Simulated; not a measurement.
## Single-point calculation, with input and output: WO2 (part 1 of 2)

- system: WO2 (6 atoms in the cell)
- method: DFT PBE+U, scalar-relativistic, plane waves, PAW, Ueff = 1 eV on W atom 1 d; Ueff = 1 eV on W atom 2 d, spin-polarised

The structure derives from an entry of the Crystallography Open Database. It belongs to a series of runs on one base structure; here: from atoms, default search. Figures and captions count atoms from 1; the log counts them from 0 in places.

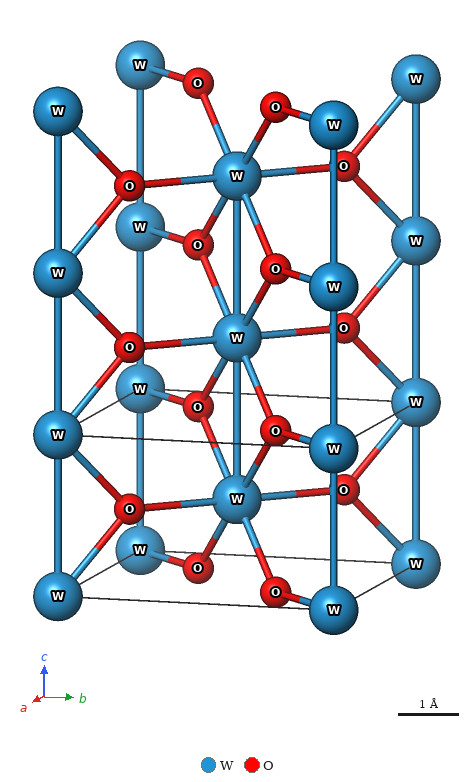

*The input geometry (ball-and-stick view of the cell of the calculation, repeated 1 × 1 × 3, seen slightly off an axis). An atom can appear more than once, as a periodic image.*

Near neighbours in the periodic cell (some may lie outside the picture): W has 6 O at 1.95 to 2.06 Å and 2 W at 2.77 Å; O has 3 W at 1.95 to 2.06 Å.

Summary:

| quantity | value |
| --- | --- |
| outcome | converged |
| space group (tolerance 0.01 Å) | P4₂/mnm (136) |
| electrons treated | 52 |
| free energy | −23037.1476 eV |
| Fermi energy | 15.328 eV |
| gap on the k-point mesh | none (metallic) |
| net moment of the cell | 0.00 μB |
| integrated absolute moment | 0.69 μB |
| pressure | 21.11 GPa |
| largest force (length of the vector) | 3.553 eV/Å |
| hardware | 4 threads of Arm Neoverse V1, 24 GiB of memory available, shared host |
| wall time | 5.3 s (CPU time 20 s) |
| peak memory | 0.48 GiB |

Notes:

Spin–orbit coupling is left out, which matters for W. The cell is under a pressure of 21 GPa at this level, so it is not at its equilibrium volume.

Input file:
```yaml
crystal:
  lattice:
    - [4.8600002, 0.0, 0.0]
    - [0.0, 4.8600002, 0.0]
    - [0.0, 0.0, 2.77000011]
  atoms:
    - { symbol: W, position: [0.0, 0.0, 0.0], spin: 2.0 }
    - { symbol: W, position: [0.5, 0.5, 0.5], spin: -2.0 }
    - { symbol: O, position: [0.3, 0.3, 0.0] }
    - { symbol: O, position: [0.2, 0.8, 0.5] }
    - { symbol: O, position: [0.7, 0.7, 0.0] }
    - { symbol: O, position: [0.8, 0.2, 0.5] }
basis:
  ecutwfc: 420
  ecutrho_ratio: 4
kpoints:
  mp_grid: { grid: [4, 4, 7] }
hamiltonian:
  xc: pbe
  hubbard:
    sites: [{ site: 0, l: d, u_eff: 1.0 }, { site: 1, l: d, u_eff: 1.0 }]
scf:
  occupations: { method: gaussian, width: 0.05 }
output:
  forces: true
  stress: true
  eigenvalues: true
  populations: true
  hubbard: { sites: [{ site: 0, l: d }, { site: 1, l: d }] }
  write_density: true
  write_potential: true
  elf: true
  volumetric_format: npy
magnetization:
  spin_polarized: true
```

Launch command:
```bash
dft run input.yaml --threads 4 --pin off --max-ram 6144MiB --backend cpu --events-out ev --progress --plain --runs-dir out
```

Log:
```
W: projections on atomic orbitals take those of the free atom [Kr 4d10 4f14] 5s2 5p6 5d4 6s2, of charge +0.00 (hamiltonian.pseudopotentials.projection_atoms); the dataset's partial waves leave at most 6.5e-5 of an orbital's norm unspanned inside its sphere
O: projections on atomic orbitals take those of the free atom [He] 2s2 2p4, of charge +0.00 (hamiltonian.pseudopotentials.projection_atoms); the dataset's partial waves leave at most 1.9e-8 of an orbital's norm unspanned inside its sphere
Engine: dft, aarch64-unknown-linux-gnu
Pseudopotentials: kind: paw
Pseudopotential: W, paw, valence charge 14, recommended cutoff 420 eV (normal), W.paw
Pseudopotential: O, paw, valence charge 6, recommended cutoff 420 eV (normal), O.paw
Functional definition: PBE
  parameter kappa = 0.804
  parameter beta = 0.06672455060314922
  exchange = pbe_x(kappa = kappa, mu = beta*pi^2/3)
  correlation = pbe_c(beta = beta)
Crystal: 6 atoms, lattice volume = 65.426 Å³
Basis set: ecut = 420 eV, 1293 PW (Γ), exchange–correlation on 72×72×40 points (8 copies of the dense FFT grid, shifted against one another)
Bands: 34, of which v1, the nominal top of the filled ones, is band 26 counted from 1 (25 counted from 0)
Symmetry: 8 space group operations
Space group: Cmmm (ITA 65), of the structure as read, at distance tolerance 4.0e-5 Å
Magnetic group: BNS 136.498 (UNI 1158), of the structure as read, at distance tolerance 4.0e-5 Å
k-points: 28 of 112
Non-local potential: W, projectors of the file, l = 0: 3, l = 1: 2, l = 2: 2, l = 3: 1
Non-local potential: O, projectors of the file, l = 0: 2, l = 1: 2, l = 2: 1
PAW form: soft (Blöchl's): semilocal exchange-correlation on the pseudo side does not see the compensation charge
PAW one-centre angular grid: W, 590 points (default); XC on 64 Gauss nodes
PAW one-centre angular grid: O, 110 points (default); XC on 64 Gauss nodes
Initial density: superposition of atomic densities (chi_scale 0.1, normalization cell, long waves kept (reshape's long-wave potential 0.00 eV rms))
Starting moments: Σ|m| = 4 μB on 2 of 6 sites
Starting magnetic order: altermagnet, d-wave, planar spin-momentum locking; spin-degenerate planes through Γ normal to [0 1 0], [1 0 0] of the run's lattice
Initial wavefunctions: pseudopotential atomic-orbital guess
Functional: x = pbe(κ = 0.804, μ = 0.2195149727645171), c = pbe(β = 0.06672455060314922)
SCF iter   1: F=—  HF=-23038.758936 eV  |F-HF|=—  |Δ(HF+E_count)|=         —  Δρ=8.34e-2 (↑8.34e-2 ↓8.34e-2)  dr2=1.04e1  dr2_m=1.77e0  M=0.000 μB ∫|m|=1.641 μB  β_m=0.30  ethr=3.10e-3  ⟨swp⟩=6.0  Hψ=8090  notcnv=0
preconditioner: auto → Resta (q_TF=auto, 2.626 Å⁻¹)  ε∞=5.0  [insulator: Δε(μ)=0.072 eV  Ē_g=13.722 eV  σ=0.050 eV  W_gap=0.69  n_scr=22 (ndim 8)  ℏωp=27.5 eV  f_vac=0.000  D(μ)=2.60/eV (n_scr^D=22)  ε∞_Penn≈5.0]
spin=Collinear: Resta preconditioning applied to the charge; magnetization (m = ρ↑ − ρ↓) channel mixes plain (no charge-response kernel on spin).
SCF iter   2: F=—  HF=-23036.928731 eV  |F-HF|=—  |Δ(HF+E_count)|=    1.83e0  Δρ=4.73e-2 (↑4.73e-2 ↓4.73e-2)  dr2=1.67e0  dr2_m=9.19e-1  M=-0.000 μB ∫|m|=1.497 μB  β_m=0.30  ethr=3.10e-3  ⟨swp⟩=2.3  Hψ=3622  notcnv=0  defer=148
preconditioner: auto → Kerker (q_TF=auto, 2.626 Å⁻¹)  [metal: Δε(μ)=0.045 eV  Ē_g=13.011 eV  σ=0.050 eV  W_gap=0.45  n_scr=22 (ndim 8)  ℏωp=27.5 eV  f_vac=0.000  D(μ)=3.58/eV (n_scr^D=38)]
spin=Collinear: Kerker preconditioning applied to the charge; magnetization (m = ρ↑ − ρ↓) channel mixes plain (no charge-response kernel on spin).
SCF iter   3: F=—  HF=-23036.856884 eV  |F-HF|=—  |Δ(HF+E_count)|=   7.18e-2  Δρ=3.27e-2 (↑3.27e-2 ↓3.27e-2)  dr2=2.92e-1  dr2_m=4.92e-1  M=-0.000 μB ∫|m|=1.377 μB  β_m=0.30  ethr=3.10e-3  ⟨swp⟩=2.8  Hψ=3411  notcnv=0  defer=148
SCF iter   4: F=—  HF=-23036.974845 eV  |F-HF|=—  |Δ(HF+E_count)|=   1.18e-1  Δρ=2.17e-2 (↑2.17e-2 ↓2.17e-2)  dr2=4.66e-2  dr2_m=2.72e-1  M=-0.000 μB ∫|m|=1.283 μB  β_m=0.30  ethr=5.62e-4  ⟨swp⟩=2.2  Hψ=2762  notcnv=0  defer=148
SCF iter   5: F=—  HF=-23037.041985 eV  |F-HF|=—  |Δ(HF+E_count)|=   6.71e-2  Δρ=1.61e-2 (↑1.61e-2 ↓1.61e-2)  dr2=2.10e-2  dr2_m=1.52e-1  M=-0.000 μB ∫|m|=1.199 μB  β_m=0.30  ethr=8.97e-5  ⟨swp⟩=2.0  Hψ=3032  notcnv=0  defer=148
SCF iter   6: F=—  HF=-23037.083627 eV  |F-HF|=—  |Δ(HF+E_count)|=   4.16e-2  Δρ=1.21e-2 (↑1.21e-2 ↓1.21e-2)  dr2=1.85e-3  dr2_m=8.74e-2  M=-0.000 μB ∫|m|=1.129 μB  β_m=0.30  ethr=4.04e-5  ⟨swp⟩=2.1  Hψ=3474  notcnv=0  defer=152
SCF iter   7: F=—  HF=-23037.106239 eV  |F-HF|=—  |Δ(HF+E_count)|=   2.26e-2  Δρ=9.19e-3 (↑9.19e-3 ↓9.19e-3)  dr2=9.10e-4  dr2_m=5.03e-2  M=-0.000 μB ∫|m|=1.072 μB  β_m=0.30  ethr=3.55e-6  ⟨swp⟩=2.1  Hψ=2814  notcnv=0  defer=150
Mixer restart at iter 7: flushing history
spin-set hold released at iteration 7 (site moments contracting): the magnetisation degrees of freedom join the quasi-Newton model from the next iteration; the mixer history was flushed
SCF iter   8: F=—  HF=-23037.120012 eV  |F-HF|=—  |Δ(HF+E_count)|=   1.38e-2  Δρ=7.06e-3 (↑7.06e-3 ↓7.06e-3)  dr2=6.41e-4  dr2_m=2.96e-2  M=-0.000 μB ∫|m|=1.023 μB  β_m=0.65  ethr=1.75e-6  ⟨swp⟩=2.0  Hψ=2700  notcnv=0  defer=150
SCF iter   9: F=—  HF=-23037.144245 eV  |F-HF|=—  |Δ(HF+E_count)|=   2.42e-2  Δρ=1.26e-3 (↑1.26e-3 ↓1.26e-3)  dr2=1.60e-4  dr2_m=8.85e-4  M=-0.000 μB ∫|m|=0.829 μB  β_m=0.82  ethr=1.23e-6  ⟨swp⟩=3.0  Hψ=4092  notcnv=0  defer=150
SCF iter  10: F=—  HF=-23037.146912 eV  |F-HF|=—  |Δ(HF+E_count)|=   2.67e-3  Δρ=5.74e-4 (↑5.73e-4 ↓5.74e-4)  dr2=4.85e-5  dr2_m=1.79e-4  M=0.000 μB ∫|m|=0.755 μB  β_m=0.91  ethr=3.08e-7  ⟨swp⟩=2.5  Hψ=3552  notcnv=0  defer=150
SCF iter  11: F=—  HF=-23037.147604 eV  |F-HF|=—  |Δ(HF+E_count)|=   6.91e-4  Δρ=2.36e-4 (↑2.36e-4 ↓2.36e-4)  dr2=8.44e-5  dr2_m=6.80e-6  M=-0.000 μB ∫|m|=0.701 μB  β_m=0.78  ethr=9.33e-8  ⟨swp⟩=3.1  Hψ=3897  notcnv=0  defer=150
SCF iter  12: F=—  HF=-23037.147599 eV  |F-HF|=—  |Δ(HF+E_count)|=   4.77e-6  Δρ=6.78e-5 (↑6.78e-5 ↓6.78e-5)  dr2=1.12e-6  dr2_m=2.42e-6  M=0.000 μB ∫|m|=0.694 μB  β_m=0.89  ethr=9.33e-8  ⟨swp⟩=2.0  Hψ=2812  notcnv=0  defer=150
iter 13 did not close the SCF: its close was put off for a magnetic moment that had not settled (scf_convergence_deferred on its scf_iter line)
SCF iter  13: F=-23037.147604 eV  HF=-23037.147603 eV  |F-HF|=1.29e-7  |Δ(HF+E_count)|=   4.54e-6  Δρ=1.11e-5 (↑1.11e-5 ↓1.11e-5)  dr2=9.97e-8  dr2_m=5.59e-8  M=0.000 μB ∫|m|=0.691 μB  β_m=0.94  ethr=1.92e-10  ⟨swp⟩=14.4  Hψ=15436  notcnv=0
iter 14 did not close the SCF: its close was put off for a magnetic moment that had not settled (scf_convergence_deferred on its scf_iter line)
SCF iter  14: F=-23037.147604 eV  HF=-23037.147604 eV  |F-HF|=2.20e-8  |Δ(HF+E_count)|=   1.76e-7  Δρ=3.04e-6 (↑3.04e-6 ↓3.03e-6)  dr2=2.81e-8  dr2_m=1.96e-9  M=-0.000 μB ∫|m|=0.690 μB  β_m=0.97  ethr=1.92e-10  ⟨swp⟩=6.7  Hψ=11654  notcnv=0
SCF iter  15: F=-23037.147604 eV  HF=-23037.147604 eV  |F-HF|=2.21e-9  |Δ(HF+E_count)|=   2.64e-8  Δρ=9.06e-7 (↑9.03e-7 ↓9.06e-7)  dr2=3.76e-9  dr2_m=5.72e-11  M=0.000 μB ∫|m|=0.690 μB  ethr=5.41e-11  ⟨swp⟩=6.3  Hψ=10912  notcnv=0
SCF 1 converged in 15 iterations: F = -23037.147604 eV  dr2 = 3.76e-9
  greatest PAW one-centre occupation: 1.000 electrons in one spin orbital (limit 2), on the W atom at site 0 (counted from 0), in its partial waves of l = 0
```

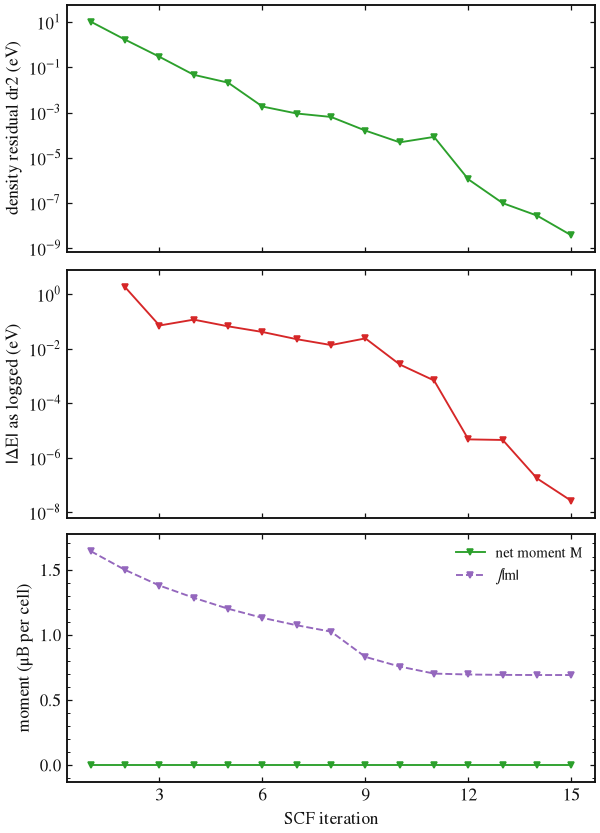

*Convergence of the self-consistent field: density residual dr2, size of the energy change and magnetic moment against the SCF iteration.*

The residual falls almost steadily, with no more than small rises. The net moment stays at 0.0 μB per cell.

```
SCF converged after 15 iterations
Magnetization: 0.0000 μB (26.0000 up, 26.0000 down)
Absolute magnetization: 0.6917 μB (∫|ρ↑−ρ↓|, with the PAW one-centre terms)
Spin contamination: 0.2427 ħ² per cell (⟨S²⟩ above its minimum at these occupations)
Per-site moments (μB) at R_I (Å): [(0.1494013987139409, 0.8049346743942986), (-0.14940133589823099, 0.8049346743942986), (-0.012500313178083986, 0.8049346743942987), (0.012500329123953017, 0.8049346743942986), (-0.012500313178084055, 0.8049346743942986), (0.01250032912395305, 0.8049346743942986)]
Free energy (F): -23037.147604 eV
Harris-Foulkes:  -23037.147604 eV  (|F-HF|=2.21e-9)
Internal energy: -23037.145502 eV  (E = F + TS)
E sigma→0 (E₀):  -23037.146553 eV
Entropy (-TS):   -0.002102 eV (-0.350 meV/atom)
Fermi energy:    15.328120 eV
```
